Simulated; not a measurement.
Run report: Al, single-point calculation

Al (Imm2, 8 atoms in the cell), computed with DFT, PBE, dispersion d3bj, plane waves, PAW, no spin polarisation.

The structure derives from an entry of the Crystallography Open Database. Some settings of this run were made unusual or wrong on purpose. Figures and captions count atoms from 1; the log counts them from 0 in places.

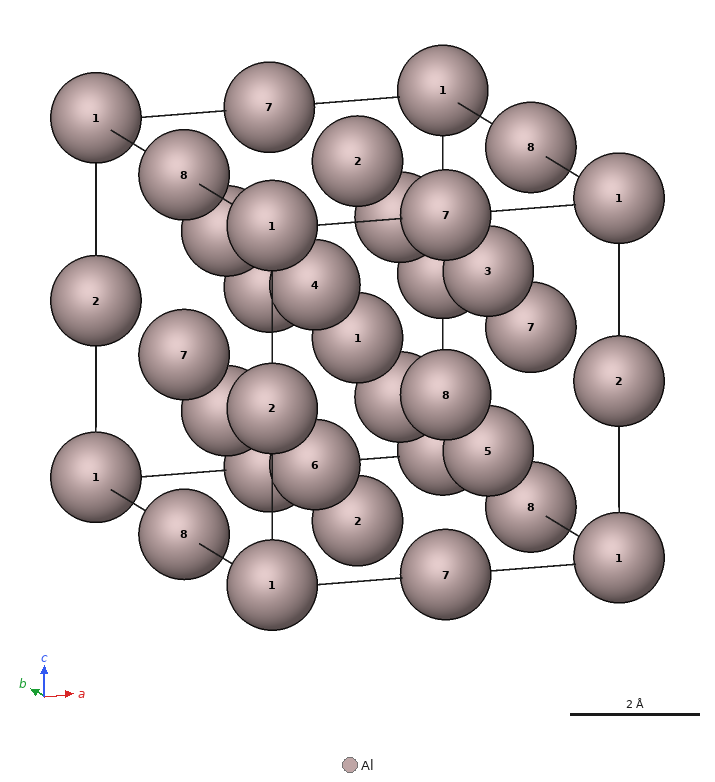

**Figure 1.** The structure as given in the input (spheres-only view of the cell 2 times as large as that of the calculation, set on its symmetry axes, seen slightly off an axis; atoms are numbered from 1 in the order of the input). An atom can appear more than once, as a periodic image.

## The input
```yaml
crystal:
  lattice:
    - [-4.04796, 4.04796, 0.0]
    - [-4.04796, 0.0, 4.04796]
    - [0.0, 4.04796, 4.04796]
  atoms:
    - { symbol: Al, position: [-0.0087341128, 0.0, 0.0] }
    - { symbol: Al, position: [0.5, 0.0, 0.0] }
    - { symbol: Al, position: [0.0, 0.5, 0.0] }
    - { symbol: Al, position: [0.0, 0.0, 0.5] }
    - { symbol: Al, position: [0.5, 0.5, 0.0] }
    - { symbol: Al, position: [0.5, 0.0, 0.5] }
    - { symbol: Al, position: [0.0, 0.5, 0.5] }
    - { symbol: Al, position: [0.5, 0.5, 0.5] }
basis:
  ecutwfc: 420
kpoints:
  mp_grid: { grid: [10, 10, 10] }
hamiltonian:
  xc: pbe
  dispersion: d3bj
scf:
  occupations: { method: gaussian, width: 0.15 }
  convergence: { dr2_threshold: 1.0e-16 }
  max_iter: 100
output:
  forces: true
  eigenvalues: true
  stress: true
```

Command:
```bash
dft run input.yaml --threads 2 --pin off --max-ram 5120MiB --backend cpu --events-out ev --progress --plain --runs-dir out
```

## Log
```
Engine: dft, x86_64-unknown-linux-gnu
Pseudopotentials: kind: paw
Pseudopotential: Al, paw, valence charge 3, recommended cutoff 420 eV (normal), Al.paw
Functional definition: PBE
  parameter kappa = 0.804
  parameter beta = 0.06672455060314922
  exchange = pbe_x(kappa = kappa, mu = beta*pi^2/3)
  correlation = pbe_c(beta = beta)
Crystal: 8 atoms, lattice volume = 132.660 Å³
Basis set: ecut = 420 eV, 2637 PW (Γ), exchange–correlation on 80×80×80 points (8 copies of the dense FFT grid, shifted against one another)
Bands: 20, of which v1, the nominal top of the filled ones, is band 12 counted from 1 (11 counted from 0)
Symmetry: 4 space group operations
Space group: Imm2 (ITA 44), of the structure as read, at distance tolerance 5.1e-5 Å
k-points: 171 of 1000 (time reversal used)
Non-local potential: Al, projectors of the file, l = 0: 2, l = 1: 2, l = 2: 1
PAW form: soft (Blöchl's): semilocal exchange-correlation on the pseudo side does not see the compensation charge
PAW one-centre angular grid: Al, 110 points (default); XC on 64 Gauss nodes
Initial density: superposition of atomic densities (neutral atoms: chi_scale 0, normalization atom), corrected by the library's trained network
Initial wavefunctions: pseudopotential atomic-orbital guess
Functional: x = pbe(κ = 0.804, μ = 0.2195149727645171), c = pbe(β = 0.06672455060314922)
SCF iter   1: F=—  HF=-4302.704638 eV  |F-HF|=—  |Δ(HF+E_count)|=         —  Δρ=5.09e-4  dr2=1.50e-4  ethr=1.77e-3  ⟨swp⟩=6.5  Hψ=19196  notcnv=0  defer=1
preconditioner: auto → Kerker (q_TF=auto, 2.052 Å⁻¹)  [metal: Δε(μ)=0.032 eV  Ē_g=6.769 eV  σ=0.150 eV  W_gap=0.12  n_scr=14 (ndim 8)  ℏωp=15.8 eV  f_vac=0.000  D(μ)=3.56/eV (n_scr^D=26)]
SCF iter   2: F=—  HF=-4302.705087 eV  |F-HF|=—  |Δ(HF+E_count)|=   4.50e-4  Δρ=3.08e-4  dr2=6.68e-5  ethr=6.23e-7  ⟨swp⟩=2.1  Hψ=6584  notcnv=0  defer=3
SCF iter   3: F=—  HF=-4302.705342 eV  |F-HF|=—  |Δ(HF+E_count)|=   2.54e-4  Δρ=2.36e-5  dr2=5.65e-7  ethr=2.78e-7  ⟨swp⟩=1.4  Hψ=3488  notcnv=0  defer=3
SCF iter   4: F=—  HF=-4302.705341 eV  |F-HF|=—  |Δ(HF+E_count)|=   1.10e-6  Δρ=8.89e-6  dr2=1.03e-7  ethr=2.36e-9  ⟨swp⟩=2.2  Hψ=5067  notcnv=0  defer=3
SCF iter   5: F=—  HF=-4302.705341 eV  |F-HF|=—  |Δ(HF+E_count)|=   8.13e-9  Δρ=1.73e-6  dr2=4.63e-9  ethr=4.29e-10  ⟨swp⟩=1.0  Hψ=3095  notcnv=0  defer=3
SCF iter   6: F=—  HF=-4302.705341 eV  |F-HF|=—  |Δ(HF+E_count)|=   1.80e-9  Δρ=1.97e-7  dr2=5.39e-11  ethr=1.93e-11  ⟨swp⟩=2.0  Hψ=5170  notcnv=0  defer=3
SCF iter   7: F=—  HF=-4302.705341 eV  |F-HF|=—  |Δ(HF+E_count)|=  1.27e-11  Δρ=1.54e-8  dr2=2.21e-13  ethr=2.24e-13 (applied; sched 1.00e-12)  ⟨swp⟩=2.6  Hψ=5301  notcnv=0  defer=5
SCF iter   8: F=—  HF=-4302.705341 eV  |F-HF|=—  |Δ(HF+E_count)|=  1.82e-12  Δρ=2.59e-9  dr2=7.41e-15  ethr=9.21e-16 (applied; sched 1.00e-12)  ⟨swp⟩=2.2  Hψ=5022  notcnv=0  defer=294
SCF iter   9: F=-4302.705341 eV  HF=-4302.705341 eV  |F-HF|=0.00e0  |Δ(HF+E_count)|=    0.00e0  Δρ=2.01e-10  dr2=4.86e-17  ethr=1.00e-12  ⟨swp⟩=4.2  Hψ=12472  notcnv=0
SCF 1 converged in 9 iterations: F = -4302.705341 eV  dr2 = 4.86e-17
  greatest PAW one-centre occupation: 0.447 electrons in one spin orbital (limit 2), on the Al atom at site 0 (counted from 0), in its partial waves of l = 0
SCF converged after 9 iterations
Free energy (F): -4302.705341 eV
Harris-Foulkes:  -4302.705341 eV  (|F-HF|=0.00e0)
Internal energy: -4302.665265 eV  (E = F + TS)
E sigma→0 (E₀):  -4302.685303 eV
Entropy (-TS):   -0.040076 eV (-5.009 meV/atom)
Fermi energy:    7.933056 eV
--- Per-component energies (eV) ---
  E_band       = 83.638643
  E_kinetic    = 181.505376
  E_local      = 78.520449  (includes V_loc(G=0)·N_el)
  E_nonlocal   = 82.452591
  E_hartree    = 0.834700
  E_xc         = -317.584409
  E_vxc        = -231.302134  (∫ρ·V_xc dr)
  E_paw        = -3738.608708  (= ΣΔE_a)
  E_vpaw       = -29.207023  (= ΣTr[D̂ρ^β])
  E_aug_tail   = -0.000018  (compensation charges beyond the density's cutoff)
  E_ewald      = -587.107837
  E_disp       = -2.677410  (pairwise vdW)
  E_smearing   = -0.040076  (= −TS)
  E_closure    = 0.000000  (closes the sum)
  Σ components = -4302.705341   (vs F -4302.705341, Δ=0.00e0)
--- Forces (eV/Å), atoms counted from 1 ---
  atom   1  Al    -0.15604196     0.15604196     0.00000000
  atom   2  Al     0.09299838    -0.09299838     0.00000000
  atom   3  Al     0.04380312     0.01255871    -0.04854467
  atom   4  Al    -0.01255871    -0.04380312    -0.04854467
  atom   5  Al    -0.01255871    -0.04380312     0.04854467
  atom   6  Al     0.04380312     0.01255871     0.04854467
  atom   7  Al    -0.00471466     0.00471466     0.00000000
  atom   8  Al     0.00526945    -0.00526945     0.00000000
  max |Σ_I F_I| component: 3.55e-8 eV/Å
--- Stress (GPa, compression-positive) ---
       -3.750986      -0.019037       0.000000
       -0.019037      -3.750986       0.000000
        0.000000       0.000000      -3.758070
  P = ⅓ Tr σ = -3.7533 GPa (-37.533 kbar)
--- Band table (eV; the first three rows and the last of 171) ---
  k-point 0: bands = ["-3.2014", "3.3048", "3.3183", "3.3236", "3.3247", "3.5185", "3.5186", "3.5233", "3.5359", "4.9859", "4.9860", "4.9866", "6.2884", "6.2885", "6.2902", "13.1092", "13.1104", "13.1126", "13.4657", "13.4657"]
  k-point 1: bands = ["-3.1337", "2.1798", "3.0245", "3.0411", "3.0588", "3.9109", "3.9285", "3.9455", "4.6052", "4.6196", "4.6331", "4.7826", "6.7646", "6.7787", "6.7940", "12.0085", "12.0318", "12.0556", "13.5205", "13.5250"]
  k-point 2: bands = ["-2.9308", "1.0679", "2.7900", "2.8071", "2.8249", "4.0299", "4.0460", "4.0626", "4.5278", "4.5456", "4.5633", "6.2490", "7.7042", "7.7217", "7.7406", "10.7083", "10.7285", "10.7490", "13.6932", "13.6977"]
  k-point 170: bands = ["-0.8341", "-0.7793", "0.0519", "0.1068", "3.5553", "3.5581", "4.4118", "4.4154", "6.7779", "6.8339", "7.6250", "7.6581", "9.0253", "9.0574", "9.8393", "9.8943", "10.9652", "10.9678", "11.7851", "11.8063"]
```

## Outcome

| quantity | value |
| --- | --- |
| outcome | converged |
| space group (tolerance 0.01 Å) | Imm2 (44) |
| electrons treated | 24 |
| free energy | −4302.7053 eV |
| Fermi energy | 7.933 eV |
| gap on the k-point mesh | none (metallic) |
| pressure | −3.75 GPa |
| largest force (length of the vector) | 0.221 eV/Å |
| hardware | 2 threads of Intel Xeon @ 2.50GHz (Skylake/Cascade Lake), 32 GiB of memory available, shared host |
| wall time | 17 s (CPU time 34 s) |
| peak memory | 0.7 GiB |

## Notes

The input was spoiled on purpose: an extremely tight threshold (`scf.convergence.dr2_threshold`). The threshold was met all the same, at the cost of more iterations.
